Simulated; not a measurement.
## From GeSi to SiC

System: GeSi (P6₃mc, 4 atoms in the cell).
Method of the first run: DFT PBEsol, scalar-relativistic, plane waves, PAW, no spin polarisation.
System of the second run: SiC (4 atoms in the cell).

On the first run: The structure derives from a Materials Project entry. On the second run: The structure was made by swapping elements on the sites of another compound; it need not be a known phase. It belongs to a series of runs on one base structure; here: Ge -> C on all its sites. Text and figures count atoms from 1; the logs count them from 0 in places.

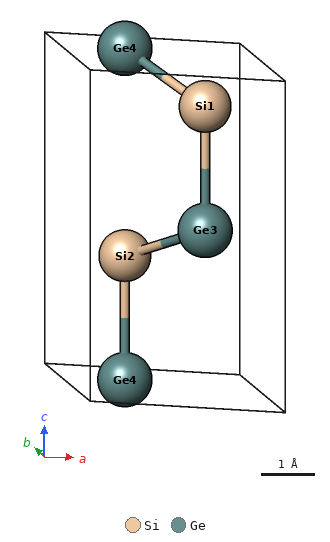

The structure as given in the input (ball-and-stick view of the cell of the calculation, seen slightly off an axis; atoms are numbered from 1 in the order of the input). An atom can appear more than once, as a periodic image.

**The input, the first run**
```yaml
crystal:
  lattice:
    - [3.9044512986, 0.0, 0.0]
    - [-1.9522256493, 3.3813540124, 0.0]
    - [0.0, 0.0, 6.450783]
  atoms:
    - { symbol: Si, position: [0.66666667, 0.33333333, 0.874607] }
    - { symbol: Si, position: [0.33333333, 0.66666667, 0.374607] }
    - { symbol: Ge, position: [0.66666667, 0.33333333, 0.500392] }
    - { symbol: Ge, position: [0.33333333, 0.66666667, 0.000392] }
basis:
  ecutwfc: 420
kpoints:
  mp_grid: { grid: [6, 6, 4] }
hamiltonian:
  xc: pbesol
scf:
  occupations: { method: gaussian, width: 0.1 }
output:
  forces: true
  stress: true
  eigenvalues: true
```

Launched with:
```bash
dft run input.yaml --threads 2 --pin off --max-ram 5120MiB --backend cpu --events-out ev --progress --plain --runs-dir out
```

Hardware: 2 threads of Arm Neoverse V1, 24 GiB of memory available, shared host.

**Output, shortened to warnings, some set-up lines, iterations and results (the first run)**
```
Basis set: ecut = 420 eV, 1689 PW (Γ), exchange–correlation on 54×54×90 points (8 copies of the dense FFT grid, shifted against one another)
Symmetry: 12 space group operations
k-points: 21 of 144 (time reversal used)
Initial density: superposition of atomic densities (neutral atoms: chi_scale 0, normalization atom), corrected by the library's trained network
[...]
SCF iter   1: F=—  HF=-9749.836110 eV  |F-HF|=—  |Δ(HF+E_count)|=         —  Δρ=2.50e-3  dr2=6.13e-3  ethr=1.77e-3  ⟨swp⟩=5.1  Hψ=2093  notcnv=0
SCF iter   2: F=—  HF=-9749.833449 eV  |F-HF|=—  |Δ(HF+E_count)|=   2.66e-3  Δρ=1.51e-3  dr2=2.19e-3  ethr=1.70e-5  ⟨swp⟩=1.9  Hψ=730  notcnv=0
SCF iter   3: F=—  HF=-9749.833165 eV  |F-HF|=—  |Δ(HF+E_count)|=   2.84e-4  Δρ=6.14e-4  dr2=1.35e-4  ethr=6.09e-6  ⟨swp⟩=2.0  Hψ=840  notcnv=0
SCF iter   4: F=—  HF=-9749.832995 eV  |F-HF|=—  |Δ(HF+E_count)|=   1.70e-4  Δρ=2.31e-4  dr2=3.61e-5  ethr=3.74e-7  ⟨swp⟩=2.4  Hψ=768  notcnv=0
SCF iter   5: F=—  HF=-9749.832984 eV  |F-HF|=—  |Δ(HF+E_count)|=   1.16e-5  Δρ=5.56e-5  dr2=3.30e-6  ethr=1.00e-7  ⟨swp⟩=2.0  Hψ=821  notcnv=0
SCF iter   6: F=—  HF=-9749.832984 eV  |F-HF|=—  |Δ(HF+E_count)|=   6.83e-7  Δρ=1.49e-5  dr2=2.03e-7  ethr=9.17e-9  ⟨swp⟩=2.0  Hψ=840  notcnv=0
SCF iter   7: F=-9749.832984 eV  HF=-9749.832984 eV  |F-HF|=1.54e-8  |Δ(HF+E_count)|=   1.93e-7  Δρ=6.38e-6  dr2=1.79e-8  ethr=2.78e-10  ⟨swp⟩=4.9  Hψ=1841  notcnv=0
SCF 1 converged in 7 iterations: F = -9749.832984 eV  dr2 = 1.79e-8
SCF converged after 7 iterations
Free energy (F): -9749.832984 eV
Harris-Foulkes:  -9749.832984 eV  (|F-HF|=1.54e-8)
Internal energy: -9749.832893 eV  (E = F + TS)
E sigma→0 (E₀):  -9749.832939 eV
Entropy (-TS):   -0.000091 eV (-0.023 meV/atom)
Fermi energy:    7.782930 eV
--- Per-component energies (eV) ---
  E_band       = -306.309032
  E_kinetic    = 303.722126
  E_local      = -5306.078787  (includes V_loc(G=0)·N_el)
  E_nonlocal   = 893.319800
  E_hartree    = 2329.888396
  E_xc         = -259.282765
  E_vxc        = -223.169573  (∫ρ·V_xc dr)
  E_paw        = -4957.232662  (= ΣΔE_a)
  E_vpaw       = -633.889553  (= ΣTr[D̂ρ^β])
  E_aug_tail   = 0.000651  (compensation charges beyond the density's cutoff)
  E_ewald      = -2756.068646
  E_core_change = 1.898994  (= ΣΔE_core)
  E_smearing   = -0.000091  (= −TS)
  E_closure    = -0.000000  (closes the sum)
  Σ components = -9749.832984   (vs F -9749.832984, Δ=0.00e0)
--- Forces (eV/Å), atoms counted from 1 ---
  atom   1  Si    -0.00000000    -0.00000000    -0.00468192
  atom   2  Si     0.00000000     0.00000000    -0.00468192
  atom   3  Ge     0.00000000    -0.00000000     0.00468383
  atom   4  Ge     0.00000000     0.00000000     0.00468383
  max |Σ_I F_I| component: 3.80e-6 eV/Å
--- Stress (GPa, compression-positive) ---
       -0.117099       0.000000       0.000000
       -0.000000      -0.117099       0.000000
        0.000000      -0.000000      -0.482967
  P = ⅓ Tr σ = -0.2391 GPa (-2.391 kbar)
```

The input of the second run differs as follows (lines with − go, lines with + come):
```diff
-    - [3.9044512986, 0.0, 0.0]
-    - [-1.9522256493, 3.3813540124, 0.0]
-    - [0.0, 0.0, 6.450783]
+    - [3.4038051563, 0.0, 0.0]
+    - [-1.7019025782, 2.9477817349, 0.0]
+    - [0.0, 0.0, 5.622742912]
-    - { symbol: Si, position: [0.66666667, 0.33333333, 0.874607] }
-    - { symbol: Si, position: [0.33333333, 0.66666667, 0.374607] }
-    - { symbol: Ge, position: [0.66666667, 0.33333333, 0.500392] }
-    - { symbol: Ge, position: [0.33333333, 0.66666667, 0.000392] }
+    - { symbol: Si, position: [0.6666666667, 0.3333333333, 0.8745463422] }
+    - { symbol: Si, position: [0.3333333333, 0.6666666667, 0.3745463422] }
+    - { symbol: C, position: [0.6666666667, 0.3333333333, 0.5004526578] }
+    - { symbol: C, position: [0.3333333333, 0.6666666667, 0.0004526578] }
```

Predict how the results change.

The total energies belong to different systems, so their difference says nothing on which is more stable or more accurate. The gap on the mesh goes from 0.35 to 2.20 eV. The pressure goes from −0.24 to −36.75 GPa. The largest force goes from 0.005 to 0.165 eV/Å. The volume per atom goes from 21.29 to 14.10 Å³. The SCF takes 6 iterations against 7. The plane waves at Γ go from 1689 to 1099.

**Output, shortened to warnings, some set-up lines, iterations and results (the second run)**
```
Basis set: ecut = 420 eV, 1099 PW (Γ), exchange–correlation on 48×48×80 points (8 copies of the dense FFT grid, shifted against one another)
Symmetry: 12 space group operations
k-points: 21 of 144 (time reversal used)
Initial density: superposition of atomic densities (neutral atoms: chi_scale 0, normalization atom), corrected by the library's trained network
[...]
SCF iter   1: F=—  HF=-1735.155058 eV  |F-HF|=—  |Δ(HF+E_count)|=         —  Δρ=9.14e-3  dr2=6.58e-2  ethr=1.77e-3  ⟨swp⟩=5.3  Hψ=1611  notcnv=0
SCF iter   2: F=—  HF=-1735.140873 eV  |F-HF|=—  |Δ(HF+E_count)|=   1.42e-2  Δρ=4.22e-3  dr2=1.16e-2  ethr=4.12e-4  ⟨swp⟩=2.4  Hψ=623  notcnv=0
SCF iter   3: F=—  HF=-1735.137795 eV  |F-HF|=—  |Δ(HF+E_count)|=   3.08e-3  Δρ=1.06e-3  dr2=6.85e-4  ethr=7.24e-5  ⟨swp⟩=2.1  Hψ=387  notcnv=0
SCF iter   4: F=—  HF=-1735.137682 eV  |F-HF|=—  |Δ(HF+E_count)|=   1.13e-4  Δρ=1.54e-4  dr2=8.82e-6  ethr=4.28e-6  ⟨swp⟩=2.0  Hψ=418  notcnv=0
SCF iter   5: F=—  HF=-1735.137678 eV  |F-HF|=—  |Δ(HF+E_count)|=   3.49e-6  Δρ=2.87e-5  dr2=5.70e-7  ethr=5.51e-8  ⟨swp⟩=2.6  Hψ=416  notcnv=0
SCF iter   6: F=-1735.137678 eV  HF=-1735.137678 eV  |F-HF|=9.25e-9  |Δ(HF+E_count)|=   1.58e-7  Δρ=7.24e-6  dr2=2.57e-8  ethr=6.25e-10  ⟨swp⟩=5.4  Hψ=1228  notcnv=0
SCF 1 converged in 6 iterations: F = -1735.137678 eV  dr2 = 2.57e-8
SCF converged after 6 iterations
Free energy (F): -1735.137678 eV
Harris-Foulkes:  -1735.137678 eV  (|F-HF|=9.25e-9)
Internal energy: -1735.137678 eV  (E = F + TS)
E sigma→0 (E₀):  -1735.137678 eV
Fermi energy:    7.165777 eV
--- Per-component energies (eV) ---
  E_band       = 12.415793
  E_kinetic    = 241.547099
  E_local      = -247.778288  (includes V_loc(G=0)·N_el)
  E_nonlocal   = 98.639969
  E_hartree    = 70.484983
  E_xc         = -199.101573
  E_vxc        = -205.186530  (∫ρ·V_xc dr)
  E_paw        = -1186.053792  (= ΣΔE_a)
  E_vpaw       = -15.775599  (= ΣTr[D̂ρ^β])
  E_aug_tail   = 0.000026  (compensation charges beyond the density's cutoff)
  E_ewald      = -512.981425
  E_core_change = 0.105322  (= ΣΔE_core)
  E_smearing   = -0.000000  (= −TS)
  E_closure    = -0.000000  (closes the sum)
  Σ components = -1735.137678   (vs F -1735.137678, Δ=0.00e0)
--- Forces (eV/Å), atoms counted from 1 ---
  atom   1  Si     0.00000000    -0.00000000     0.16471770
  atom   2  Si    -0.00000000     0.00000000     0.16471770
  atom   3  C      0.00000000    -0.00000000    -0.16470823
  atom   4  C     -0.00000000     0.00000000    -0.16470823
  max |Σ_I F_I| component: 1.89e-5 eV/Å
--- Stress (GPa, compression-positive) ---
      -36.328420       0.000000       0.000000
        0.000000     -36.328420       0.000000
        0.000000       0.000000     -37.590415
  P = ⅓ Tr σ = -36.7491 GPa (-367.491 kbar)
```

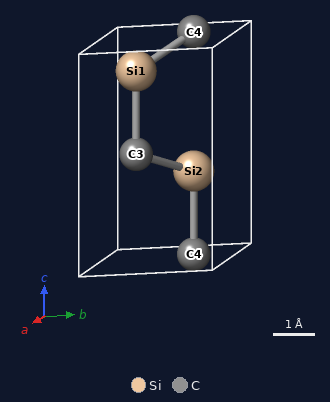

The input structure of the second run (ball-and-stick view of the cell of the calculation, seen slightly off an axis; atoms are numbered from 1 in the order of the input). An atom can appear more than once, as a periodic image.

**The two runs side by side**

| quantity | the first run | the second run |
| --- | --- | --- |
| outcome | converged | converged |
| free energy per atom (eV) | −2437.4582 | −433.7844 |
| gap on the mesh (eV) | 0.35 | 2.20 |
| pressure (GPa) | −0.24 | −36.75 |
| volume per atom (Å³) | 21.29 | 14.10 |
| largest force (eV/Å) | 0.005 | 0.165 |
| SCF iterations | 7 | 6 |
| irreducible k-points | 21 | 21 |
| plane waves at Γ | 1689 | 1099 |
| wall time (shared host) | 2.1 s | 0.9 s |

For the second run: The cell is under a tension of 37 GPa at this level, so it is not at its volume of zero pressure.
